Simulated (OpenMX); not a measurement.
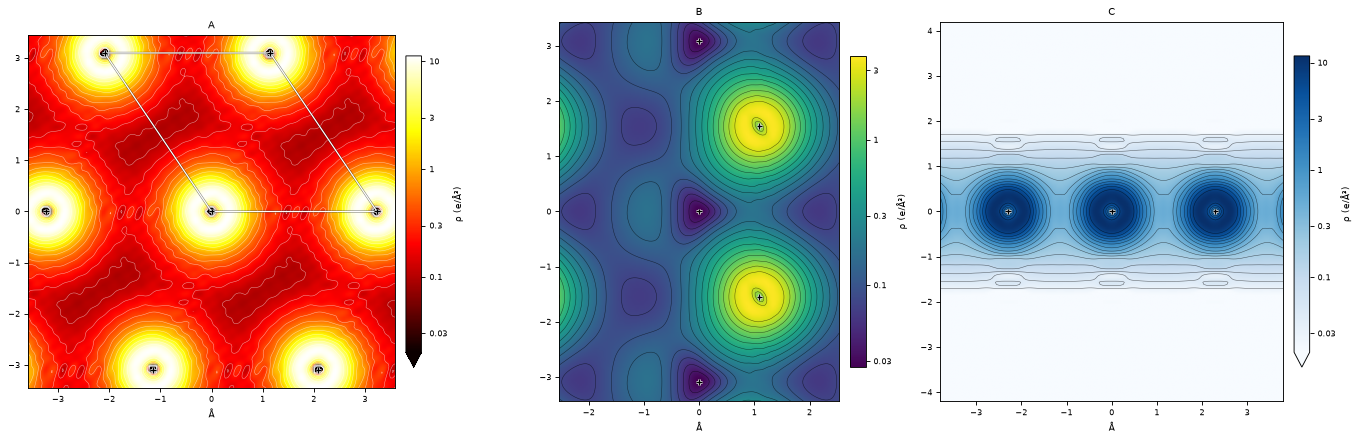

The valence pseudo-density of 3 systems, each on a plane through atoms (crosses mark nuclei in the plane).

These are results of OpenMX 3.8.5, Kohn-Sham DFT of a periodic cell, PBE, OpenMX 2013 PBE set, not measurements.

System 1: Sb, the (101̄) plane of the conventional cell. Space group P-1; a structure from a database of computed crystals, not necessarily the ambient phase; changed on purpose from its base cell (cell strained at random at fixed volume); computed pressure about 5 GPa in this cell.

```
Sb
1.0
    -1.78061   -1.81275   -1.86575
     1.82583    1.83838   -1.93660
     1.86645   -1.92422    1.89137
Sb
1
Direct
  0.50000 0.00000 0.50000
```

System 2: AlN, the (011) plane of the conventional cell. Space group F-43m; a cell that goes back to a database of computed crystals (as listed there, or changed since), not necessarily the ambient phase; computed pressure about 5 GPa in this cell.

```yaml
crystal:
  lattice:
    - [4.36799, 0.00000, 0.00000]
    - [0.00000, 0.00000, -4.36799]
    - [0.00000, 4.36799, 0.00000]
  atoms:
    - { symbol: Al, position: [0.50000, 0.50000, 0.00000] }
    - { symbol: Al, position: [0.00000, 0.50000, 0.50000] }
    - { symbol: Al, position: [0.00000, 0.00000, 0.00000] }
    - { symbol: Al, position: [0.50000, 0.00000, 0.50000] }
    - { symbol: N, position: [0.25000, 0.75000, 0.25000] }
    - { symbol: N, position: [0.75000, 0.75000, 0.75000] }
    - { symbol: N, position: [0.75000, 0.25000, 0.25000] }
    - { symbol: N, position: [0.25000, 0.25000, 0.75000] }
```

System 3: V, the (100) plane of the calculation cell, a cut from vacuum to vacuum. 

```cif
data_structure
_symmetry_space_group_name_H-M 'P 1'
_symmetry_Int_Tables_number 1
_cell_length_a 2.2955
_cell_length_b 2.2955
_cell_length_c 23.8000
_cell_angle_alpha 90.000
_cell_angle_beta 90.000
_cell_angle_gamma 90.000
_cell_volume 125.41
loop_
_atom_site_label
_atom_site_type_symbol
_atom_site_fract_x
_atom_site_fract_y
_atom_site_fract_z
_atom_site_occupancy
V1 V 0.50000 0.50000 0.29412 1
```

Match each panel to its system.

Answer. Panel A is system 1, Sb: the plane holds Sb. Sb–Sb (3.23 Å): the density is about 0.28 e/Å³ at the midpoint. Panel B is system 2, AlN: the plane holds Al and N. Al–N (1.89 Å): ρ is about 0.62 e/Å³ halfway. Panel C is system 3, V: the plane holds V. V–V (2.30 Å): the density is about 0.5 e/Å³ at the midpoint.

Wall times: PBE single point (2 runs), 10 to 49 s each; PBE band structure (2 atoms), 40 s. They ran on one thread of Arm Neoverse V1 or Arm Neoverse V2. Launch command of the longest: `openmx Sb.dat -nt 1 > Sb.std`. This isn't a like-for-like benchmark. The hosts were shared with other jobs, which can slow a run.
